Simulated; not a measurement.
## Run report: Ti₃Si, geometry relaxation (part 3 of 3)

The same run, continued: Ti₃Si (8 atoms in the cell); DFT r2SCAN, scalar-relativistic, plane waves, PAW; cutoff 500 eV, 8×8×8 k-mesh, Gaussian smearing of 0.1 eV. The structure derives from an entry of the Crystallography Open Database. The run did not end well. It belongs to a series of runs on one base structure; here: 2 of 8 Ti sites taken by Si, cell and atoms relaxed.

Geometry of the input (Å; fractional positions):
```
-4.0359  4.0359  0.0000
-4.0359  0.0000  4.0359
0.0000  4.0359  4.0359
Si 0.0000  0.0000  0.0000
Ti 0.5000  0.0000  -0.0000
Ti 0.0000  0.5000  -0.0000
Si 0.0000  -0.0000  0.5000
Ti 0.5000  0.5000  -0.0000
Ti 0.5000  -0.0000  0.5000
Ti 0.0000  0.5000  0.5000
Ti 0.5000  0.5000  0.5000
```

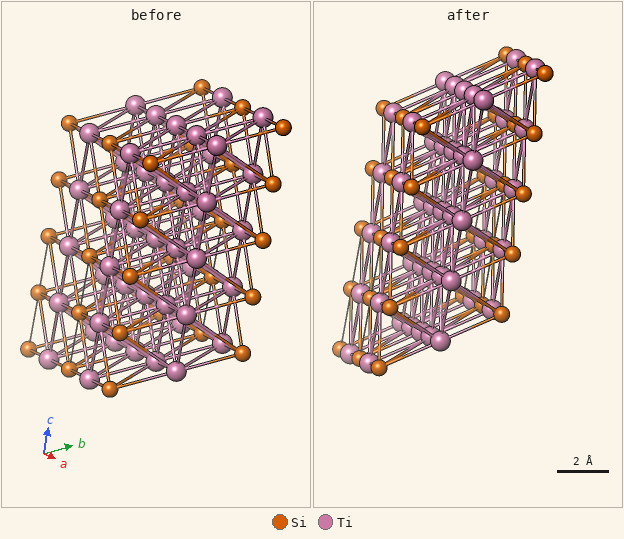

Figure 1. Before (left) and after (right) the relaxation, at one scale (ball-and-stick view of the cell of the calculation, repeated 2 × 1 × 2, seen slightly off an axis). The run was cut off at its time limit before it had confirmed the relaxation, so the last structure need not be the relaxed one. The atoms keep their places relative to the cell (all moves are under 0.005 Å). The drawn cell changes as follows: a = b 5.708 → 5.442 Å (−4.7 %), c 5.708 → 6.089 Å (+6.7 %), α 60.0° → 56.0°, β 60.0° → 56.0°, γ 60.0° → 72.3°; the volume changes by −5.8 %. Distances before and after: Si1–Ti8 4.036 → 3.169 Å, Ti2–Ti3 2.854 → 3.209 Å, Si1–Ti5 2.854 → 3.209 Å, Ti2–Ti6 2.854 → 3.044 Å. The space group stays Cmmm (No. 65). The energy falls by 39.0 meV per atom in 8 geometry steps. All forces vanish by symmetry, so only the cell relaxes. The pressure goes from −5.69 to 0.60 GPa. (Atoms are counted from 1 in the order of the input.)

```
Step cancelled. What follows is not a result of the run: it is the report of the last solve that finished, which converged after 7 SCF iterations.
Free energy (F): -16306.817248 eV
Harris-Foulkes:  -16306.817248 eV  (|F-HF|=1.42e-7)
Internal energy: -16306.770272 eV  (E = F + TS)
E sigma→0 (E₀):  -16306.793760 eV
Entropy (-TS):   -0.046976 eV (-5.872 meV/atom)
Fermi energy:    13.773960 eV
--- Per-component energies (eV) ---
  E_band       = -921.115247
  E_kinetic    = 1730.004690
  E_local      = -5287.501912  (includes V_loc(G=0)·N_el)
  E_nonlocal   = 95.230964
  E_hartree    = 2238.593841
  E_xc         = -665.463744
  E_vxc        = -904.435650  (∫ρ·V_xc dr)
  E_paw        = -7382.535054  (= ΣΔE_a)
  E_vpaw       = -1090.985391  (= ΣTr[D̂ρ^β])
  E_aug_tail   = 0.000533  (compensation charges beyond the density's cutoff)
  E_vtau       = 59.374583  (kinetic-family band-sum trace: ∫τ·v_τ [+ j·A + Jᵃ·Aᵃ] dr)
  E_ewald      = -7033.425980
  E_core_change = -1.673609  (= ΣΔE_core)
  E_smearing   = -0.046976  (= −TS)
  E_closure    = 0.000000  (closes the sum)
  Σ components = -16306.817248   (vs F -16306.817248, Δ=0.00e0)
--- Forces (eV/Å), atoms counted from 1 ---
  atom   1  Si    -0.00000000     0.00000000     0.00000000
  atom   2  Ti    -0.00000000     0.00000000    -0.00000000
  atom   3  Ti    -0.00000000     0.00000000    -0.00000000
  atom   4  Si     0.00000000     0.00000000     0.00000000
  atom   5  Ti    -0.00000000     0.00000000     0.00000000
  atom   6  Ti     0.00000000     0.00000000     0.00000000
  atom   7  Ti    -0.00000000     0.00000000     0.00000000
  atom   8  Ti    -0.00000000    -0.00000000     0.00000000
  max |Σ_I F_I| component: 7.81e-29 eV/Å
--- Stress (GPa, compression-positive) ---
        0.689903      -0.000000       0.000000
       -0.000000       0.442722       0.139904
        0.000000       0.139904       0.442722
  P = ⅓ Tr σ = 0.5251 GPa (5.251 kbar)
--- Band table (eV; the first three rows and the last of 95) ---
  k-point 0: bands = ["-45.2172", "-45.1544", "-45.1445", "-45.1423", "-44.6962", "-44.6894", "-20.7603", "-20.6850", "-20.6795", "-20.6769", "-20.6734", "-20.5576", "-20.4395", "-20.4221", "-20.3732", "-20.3632", "-20.2443", "-20.2218", "-19.7892", "-19.7887", "-19.7715", "-19.7485", "-19.6889", "-19.6885", "3.2141", "6.2307", "9.8892", "9.9448", "11.2535", "11.2712", "11.2782", "11.3139", "11.4434", "11.4638", "11.5385", "11.6711", "11.9980", "12.0469", "12.8996", "13.9181", "13.9419", "14.0200", "14.1466", "14.6346", "15.2502", "15.2800", "15.8937", "15.9664"]
  k-point 1: bands = ["-45.2133", "-45.1541", "-45.1449", "-45.1440", "-44.6972", "-44.6907", "-20.7397", "-20.6667", "-20.6649", "-20.6615", "-20.6560", "-20.5553", "-20.4352", "-20.4258", "-20.3776", "-20.3663", "-20.2548", "-20.2272", "-19.8018", "-19.7982", "-19.7899", "-19.7562", "-19.7023", "-19.7019", "3.3329", "6.1540", "9.8871", "9.9508", "10.9208", "10.9643", "11.0855", "11.1404", "11.4468", "11.6563", "11.8727", "12.0386", "12.0674", "12.2562", "12.9659", "13.9407", "13.9440", "14.1453", "14.2459", "14.7608", "14.9166", "15.2894", "15.8398", "15.9063"]
  k-point 2: bands = ["-45.2028", "-45.1531", "-45.1493", "-45.1461", "-44.6995", "-44.6941", "-20.6942", "-20.6376", "-20.6167", "-20.6120", "-20.5954", "-20.5480", "-20.4422", "-20.4232", "-20.3910", "-20.3665", "-20.2849", "-20.2462", "-19.8549", "-19.8547", "-19.8173", "-19.7592", "-19.7375", "-19.7217", "3.6752", "5.8962", "9.8033", "9.8811", "10.5366", "10.6944", "10.7218", "11.0990", "11.8039", "11.8754", "12.3243", "12.3492", "12.4499", "12.4903", "13.1392", "13.9213", "13.9310", "14.2439", "14.3983", "14.4579", "14.9412", "15.2971", "15.4374", "15.7980"]
  k-point 94: bands = ["-45.1710", "-45.1687", "-45.1586", "-45.1288", "-44.7236", "-44.6967", "-20.5993", "-20.5404", "-20.4972", "-20.4962", "-20.4880", "-20.4323", "-20.3986", "-20.2905", "-20.2772", "-20.2607", "-20.2588", "-20.2491", "-20.1269", "-19.9899", "-19.9859", "-19.9621", "-19.9581", "-19.8667", "4.6953", "6.6469", "8.0572", "8.5789", "8.6266", "10.6848", "10.7189", "11.1214", "12.2763", "13.3176", "13.3515", "13.4990", "13.5875", "13.6087", "13.9547", "14.0855", "14.3450", "14.4025", "14.5146", "14.5321", "14.6301", "15.0602", "15.1261", "15.3228"]
End of that report.
Error: SIGTERM received: cancelled by the caller after 4 completed SCF iterations
```

## Trajectory as extended XYZ (Å, eV, eV/Å), 9 frames, from step=1 to step=9
```
8
Lattice="-4.0359 4.0359 0.0000 -4.0359 0.0000 4.0359 0.0000 4.0359 4.0359" Properties=species:S:1:pos:R:3:forces:R:3 step=1 energy=-16306.50529 pressure_GPa=-5.69
Si    0.0000    0.0000    0.0000    0.0000   0.0000   0.0000
Ti   -2.0180    2.0180    0.0000    0.0000   0.0000   0.0000
Ti   -2.0180    0.0000    2.0180    0.0000   0.0000   0.0000
Si    0.0000    2.0180    2.0180    0.0000   0.0000   0.0000
Ti   -4.0359    2.0180    2.0180    0.0000   0.0000   0.0000
Ti   -2.0180    4.0359    2.0180    0.0000   0.0000   0.0000
Ti   -2.0180    2.0180    4.0359    0.0000   0.0000   0.0000
Ti   -4.0359    4.0359    4.0359    0.0000   0.0000   0.0000
8
Lattice="-3.8567 3.9337 0.0633 -3.8567 0.0633 3.9337 0.0000 3.9970 3.9970" Properties=species:S:1:pos:R:3:forces:R:3 step=2 energy=-16306.51317 pressure_GPa=7.13
Si    0.0000    0.0000    0.0000    0.0000   0.0000   0.0000
Ti   -1.9284    1.9669    0.0316    0.0000   0.0000   0.0000
Ti   -1.9284    0.0316    1.9669    0.0000   0.0000   0.0000
Si    0.0000    1.9985    1.9985    0.0000   0.0000   0.0000
Ti   -3.8567    1.9985    1.9985    0.0000   0.0000   0.0000
Ti   -1.9284    3.9653    2.0301    0.0000   0.0000   0.0000
Ti   -1.9284    2.0301    3.9653    0.0000   0.0000   0.0000
Ti   -3.8567    3.9970    3.9970    0.0000   0.0000   0.0000
8
Lattice="-3.9278 4.0015 0.0378 -3.9278 0.0378 4.0015 0.0000 4.0393 4.0393" Properties=species:S:1:pos:R:3:forces:R:3 step=3 energy=-16306.64540 pressure_GPa=-0.42
Si    0.0000    0.0000    0.0000    0.0000   0.0000   0.0000
Ti   -1.9639    2.0007    0.0189    0.0000   0.0000   0.0000
Ti   -1.9639    0.0189    2.0007    0.0000   0.0000   0.0000
Si    0.0000    2.0197    2.0197    0.0000   0.0000   0.0000
Ti   -3.9278    2.0197    2.0197    0.0000   0.0000   0.0000
Ti   -1.9639    4.0204    2.0386    0.0000   0.0000   0.0000
Ti   -1.9639    2.0386    4.0204    0.0000   0.0000   0.0000
Ti   -3.9278    4.0393    4.0393    0.0000   0.0000   0.0000
8
Lattice="-3.9068 4.0064 0.0390 -3.9068 0.0390 4.0064 0.0000 4.0453 4.0453" Properties=species:S:1:pos:R:3:forces:R:3 step=4 energy=-16306.64887 pressure_GPa=-0.05
Si    0.0000    0.0000    0.0000    0.0000   0.0000   0.0000
Ti   -1.9534    2.0032    0.0195    0.0000   0.0000   0.0000
Ti   -1.9534    0.0195    2.0032    0.0000   0.0000   0.0000
Si    0.0000    2.0227    2.0227    0.0000   0.0000   0.0000
Ti   -3.9068    2.0227    2.0227    0.0000   0.0000   0.0000
Ti   -1.9534    4.0259    2.0422    0.0000   0.0000   0.0000
Ti   -1.9534    2.0422    4.0259    0.0000   0.0000   0.0000
Ti   -3.9068    4.0453    4.0453    0.0000   0.0000   0.0000
8
Lattice="-3.7852 4.0504 0.0352 -3.7852 0.0352 4.0504 0.0000 4.0856 4.0856" Properties=species:S:1:pos:R:3:forces:R:3 step=5 energy=-16306.66861 pressure_GPa=1.10
Si    0.0000    0.0000    0.0000    0.0000   0.0000   0.0000
Ti   -1.8926    2.0252    0.0176    0.0000   0.0000   0.0000
Ti   -1.8926    0.0176    2.0252    0.0000   0.0000   0.0000
Si    0.0000    2.0428    2.0428    0.0000   0.0000   0.0000
Ti   -3.7852    2.0428    2.0428    0.0000   0.0000   0.0000
Ti   -1.8926    4.0680    2.0604    0.0000   0.0000   0.0000
Ti   -1.8926    2.0604    4.0680    0.0000   0.0000   0.0000
Ti   -3.7852    4.0856    4.0856    0.0000   0.0000   0.0000
8
Lattice="-3.6650 4.1026 0.0243 -3.6650 0.0243 4.1026 0.0000 4.1269 4.1269" Properties=species:S:1:pos:R:3:forces:R:3 step=6 energy=-16306.69345 pressure_GPa=1.84
Si    0.0000    0.0000    0.0000    0.0000   0.0000   0.0000
Ti   -1.8325    2.0513    0.0121    0.0000   0.0000   0.0000
Ti   -1.8325    0.0121    2.0513    0.0000   0.0000   0.0000
Si    0.0000    2.0634    2.0634    0.0000   0.0000   0.0000
Ti   -3.6650    2.0634    2.0634    0.0000   0.0000   0.0000
Ti   -1.8325    4.1147    2.0756    0.0000   0.0000   0.0000
Ti   -1.8325    2.0756    4.1147    0.0000   0.0000   0.0000
Ti   -3.6650    4.1269    4.1269    0.0000   0.0000   0.0000
8
Lattice="-3.4682 4.2138 -0.0133 -3.4682 -0.0133 4.2138 0.0000 4.2005 4.2005" Properties=species:S:1:pos:R:3:forces:R:3 step=7 energy=-16306.75021 pressure_GPa=1.74
Si    0.0000    0.0000    0.0000    0.0000   0.0000   0.0000
Ti   -1.7341    2.1069   -0.0066    0.0000   0.0000   0.0000
Ti   -1.7341   -0.0066    2.1069    0.0000   0.0000   0.0000
Si    0.0000    2.1003    2.1003    0.0000   0.0000   0.0000
Ti   -3.4682    2.1003    2.1003    0.0000   0.0000   0.0000
Ti   -1.7341    4.2072    2.0936    0.0000   0.0000   0.0000
Ti   -1.7341    2.0936    4.2072    0.0000   0.0000   0.0000
Ti   -3.4682    4.2005    4.2005    0.0000   0.0000   0.0000
8
Lattice="-3.3619 4.3052 -0.0800 -3.3619 -0.0800 4.3052 0.0000 4.2252 4.2252" Properties=species:S:1:pos:R:3:forces:R:3 step=8 energy=-16306.78831 pressure_GPa=0.03
Si    0.0000    0.0000    0.0000    0.0000   0.0000   0.0000
Ti   -1.6810    2.1526   -0.0400    0.0000   0.0000   0.0000
Ti   -1.6810   -0.0400    2.1526    0.0000   0.0000   0.0000
Si    0.0000    2.1126    2.1126    0.0000   0.0000   0.0000
Ti   -3.3619    2.1126    2.1126    0.0000   0.0000   0.0000
Ti   -1.6810    4.2652    2.0726    0.0000   0.0000   0.0000
Ti   -1.6810    2.0726    4.2652    0.0000   0.0000   0.0000
Ti   -3.3619    4.2252    4.2252    0.0000   0.0000   0.0000
8
Lattice="-3.1695 4.4218 -0.1163 -3.1695 -0.1163 4.4218 0.0000 4.3056 4.3056" Properties=species:S:1:pos:R:3:forces:R:3 step=9 energy=-16306.81725 pressure_GPa=0.60
Si    0.0000    0.0000    0.0000    0.0000   0.0000   0.0000
Ti   -1.5847    2.2109   -0.0581    0.0000   0.0000   0.0000
Ti   -1.5847   -0.0581    2.2109    0.0000   0.0000   0.0000
Si    0.0000    2.1528    2.1528    0.0000   0.0000   0.0000
Ti   -3.1695    2.1528    2.1528    0.0000   0.0000   0.0000
Ti   -1.5847    4.3637    2.0947    0.0000   0.0000   0.0000
Ti   -1.5847    2.0947    4.3637    0.0000   0.0000   0.0000
Ti   -3.1695    4.3056    4.3056    0.0000   0.0000   0.0000
```

Cost: the r2SCAN cell relaxation behind this (8 atoms in its input) was stopped at its time limit after 16 min of wall time on one thread of AMD EPYC 7R43 (Zen 3), with a peak memory of 1.2 GiB. The command was `dft run input.yaml --threads 1 --pin off --max-ram 2560MiB --backend cpu --events-out ev --progress --plain --runs-dir out`. The host was shared with other jobs. The program was a development build.
